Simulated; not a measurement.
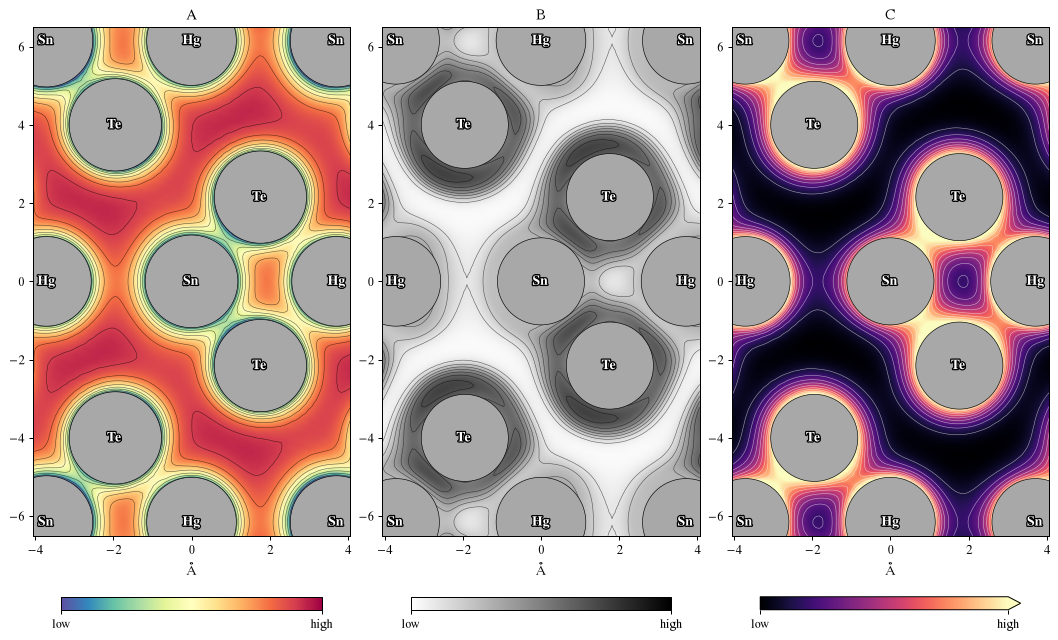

K₂SnHgTe₄: 3 fields on the (11̄0) plane of the conventional cell, with unlabelled colour scales. Grey discs cover the atomic cores.

Space group I-42m; a structure from a database of computed crystals, not necessarily the ambient phase; started from the database structure prototype, which need not be the ambient phase.

Computed with an electronic-structure code, DFT, r2SCAN, plane waves, PAW.

```cif
data_structure
_symmetry_space_group_name_H-M 'P 1'
_symmetry_Int_Tables_number 1
_cell_length_a 8.7070
_cell_length_b 8.7070
_cell_length_c 7.4203
_cell_angle_alpha 90.000
_cell_angle_beta 90.000
_cell_angle_gamma 90.000
_cell_volume 562.55
loop_
_atom_site_label
_atom_site_type_symbol
_atom_site_fract_x
_atom_site_fract_y
_atom_site_fract_z
_atom_site_occupancy
K1 K 0.00000 0.50000 0.00000 1
K2 K 0.50000 0.00000 0.50000 1
K3 K 0.50000 0.00000 0.00000 1
K4 K 0.00000 0.50000 0.50000 1
Sn1 Sn 0.00000 0.00000 0.00000 1
Sn2 Sn 0.50000 0.50000 0.50000 1
Hg1 Hg 0.00000 0.00000 0.50000 1
Hg2 Hg 0.50000 0.50000 0.00000 1
Te1 Te 0.67492 0.32508 0.26251 1
Te2 Te 0.17492 0.82508 0.76251 1
Te3 Te 0.32508 0.67492 0.26251 1
Te4 Te 0.82508 0.17492 0.76251 1
Te5 Te 0.32508 0.32508 0.73749 1
Te6 Te 0.82508 0.82508 0.23749 1
Te7 Te 0.17492 0.17492 0.23749 1
Te8 Te 0.67492 0.67492 0.73749 1
```

> Match the panels to the quantities (electron localisation function, electrostatic potential energy of an electron and valence pseudo-density).

Panel A: electrostatic potential energy of an electron (low next to the atoms, rising into the space between them). Panel B: electron localisation function. Panel C: valence pseudo-density. From the grid: Sn–Te (2.78 Å): ρ at the midpoint is about 0.42 e/Å³; the ELF peaks at about 0.70 in the valence shell of Te, 1.3 Å from its nucleus, and is about 0.70 at the midpoint. Hg–Te (2.90 Å): ρ at the midpoint is about 0.32 e/Å³; the ELF is about 0.40 at the midpoint and 0.20 at its lowest between the atoms.

The r2SCAN relaxation behind this (8 atoms in its input) took 54 s of wall time on 4 threads of Arm Neoverse V2, with a peak memory of 1.5 GiB. Command: `dft run input.yaml --threads 4 --pin off --max-ram 5529MiB --backend cpu --events-out ev --progress --plain --runs-dir out`. The host was shared, so the time is rough. The program was a development build.
